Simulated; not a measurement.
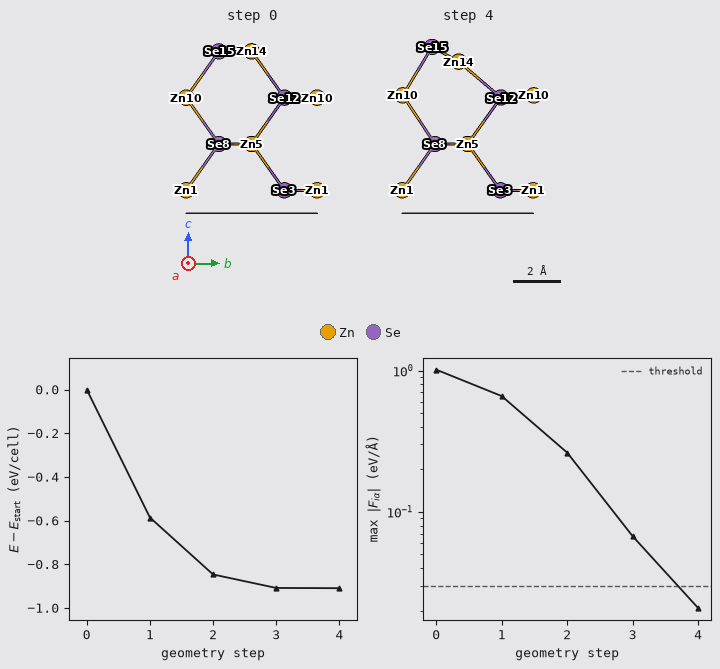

First and last geometry of a constrained relaxation of a slab of composition ZnSe (cut from the F-43m phase), with the history of the run. The picture is a ball-and-stick view of the cell of the calculation, outlined in the plane, without the vacuum (origin shifted), seen along the a axis.

Case: clean slab, lower planes held. The slab is the (1 1 0) face of ZnSe. 8 atoms are held fixed.

Method: DFT PBE+D3(BJ), scalar-relativistic, plane waves, PAW.

Input
```yaml
crystal:
  lattice:
    - [7.9972835124, 0.0, 0.0]
    - [0.0, 5.6549334027, 0.0]
    - [0.0, 0.0, 21.9979626343]
  atoms:
    - { symbol: Zn, position: [0.25, 0.5, 0.3636700422] }
    - { symbol: Zn, position: [0.75, 0.5, 0.3636700422] }
    - { symbol: Se, position: [0.5, 0.25, 0.3636700422] }
    - { symbol: Se, position: [0.0, 0.25, 0.3636700422] }
    - { symbol: Zn, position: [0.5, 0.0, 0.4545566807] }
    - { symbol: Zn, position: [0.0, 0.0, 0.4545566807] }
    - { symbol: Se, position: [0.75, 0.75, 0.4545566807] }
    - { symbol: Se, position: [0.25, 0.75, 0.4545566807] }
    - { symbol: Zn, position: [0.75, 0.5, 0.5454433193] }
    - { symbol: Zn, position: [0.25, 0.5, 0.5454433193] }
    - { symbol: Se, position: [0.0, 0.25, 0.5454433193] }
    - { symbol: Se, position: [0.5, 0.25, 0.5454433193] }
    - { symbol: Zn, position: [0.0, 0.0, 0.6363299578] }
    - { symbol: Zn, position: [0.5, 0.0, 0.6363299578] }
    - { symbol: Se, position: [0.25, 0.75, 0.6363299578] }
    - { symbol: Se, position: [0.75, 0.75, 0.6363299578] }
basis:
  ecutwfc: 420
kpoints:
  mp_grid: { grid: [2, 3, 1] }
hamiltonian:
  xc: pbe
  dispersion: d3bj
scf:
  occupations: { method: gaussian, width: 0.05 }
output:
  forces: true
  eigenvalues: true
  write_density: true
  write_potential: true
  elf: true
  volumetric_format: npy
relax:
  adjacent_minimum: "off"
  f_tol: 0.03
  max_steps: 70
  constraints: [{ sites: [0, 1, 2, 3, 4, 5, 6, 7] }]
efield:
  axis: 3
  dipole_correction: true
  ramp_width: 0.04
```

Command:
```bash
dft run input.yaml --threads 4 --pin off --max-ram 10240MiB --backend cpu --events-out ev --progress --plain --runs-dir out
```

### Did the run converge, and what did it change?

It converged. The largest moves, 0.59 Å, are those of Zn13 and Zn14. Zn14 goes at 41° to the normal (−c side). By element the largest moves are Zn 0.59 Å, Se 0.23 Å. The cell doesn't change. Among the contacts that change: Se7–Zn9 2.449 → 2.516 Å, Se11–Zn13 2.449 → 2.390 Å, Zn5–Se12 2.449 → 2.466 Å, Zn10–Se15 2.449 → 2.443 Å. Bond angles that change, for instance: Zn10–Se15–Zn13 109.5° → 91.2°, Zn5–Se12–Zn14 109.5° → 94.9°, Se11–Zn13–Se15 109.5° → 122.6°. The energy falls by 0.909 eV per cell of the calculation in 4 geometry steps. The largest force component left free by the constraints goes from 1 to 0.021 eV/Å.

```csv
step,"E − E(0), meV/atom","largest force component, eV/Å"
0,0.00,1.0155
1,-36.62,0.6602
2,-52.92,0.2626
3,-56.77,0.0672
4,-56.84,0.0208
```

A run of the PBE+D3(BJ) relaxation behind this (16 atoms in its input) took 47 s on 4 threads of Intel Xeon 6975P-C (Granite Rapids), with a peak memory of 2.2 GiB. The host was shared with other jobs. The program was a development build.
